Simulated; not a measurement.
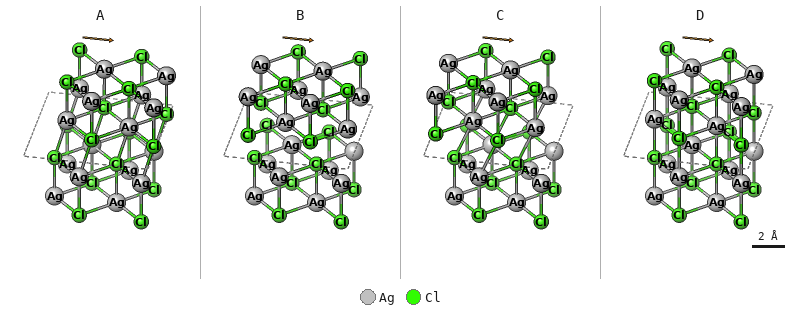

A crystal of AgCl (P2_1/m): the crystal above a cut along the (0 0 −1) plane of the conventional cell (between a plane of Ag/Cl below and one of Ag/Cl above, 2.80 Å apart) is slid rigidly by fractions of an in-plane lattice vector 3.97 Å long (a generalised stacking fault). One cut stands in each cell, which starts 11.2 Å high; nothing is relaxed, and the dashed outline marks the cut, the arrow on top the direction of slip. The picture is a ball-and-stick view of the layers on both sides of the cut, seen obliquely from above.

The calculation used an electronic-structure code, DFT PBE, scalar-relativistic, plane waves, PAW. Settings: plane-wave cutoff 420 eV; k-point mesh 7 × 7 × 3; occupations gaussian; smearing width 0.05 eV; no spin polarisation. Energies (free energies at the smearing named) are counted from the relaxed crystal.

Order these geometries by energy, lowest first.

Lowest first: D (the slip 0.00, 0.0 mJ/m²), A (the slip 0.20, 66.9 mJ/m²), C (the slip 0.30, 137.9 mJ/m²), B (the slip 0.50, 229.3 mJ/m²). Over the whole scan: the curve starts and ends at zero, since a full lattice vector restores the crystal. Its highest computed point is 229.3 mJ/m² at slip 0.50, which the unstable stacking-fault energy of this rigid path equals or slightly exceeds. No local minimum shows among the points, so there is no metastable fault on this line. The path is symmetric about half-way. Relaxation across the fault would lower the values.

Timing: 6 of the runs behind this (PBE single point; inputs of 8 atoms) took 18 to 31 s of wall time each (median 26 s), on 2 threads of Arm Neoverse V1. Launch command: `dft run input.yaml --threads 2 --pin off --max-ram 5120MiB --backend cpu --events-out ev --progress --plain --runs-dir out`. The hosts were shared, and the program was a development build.
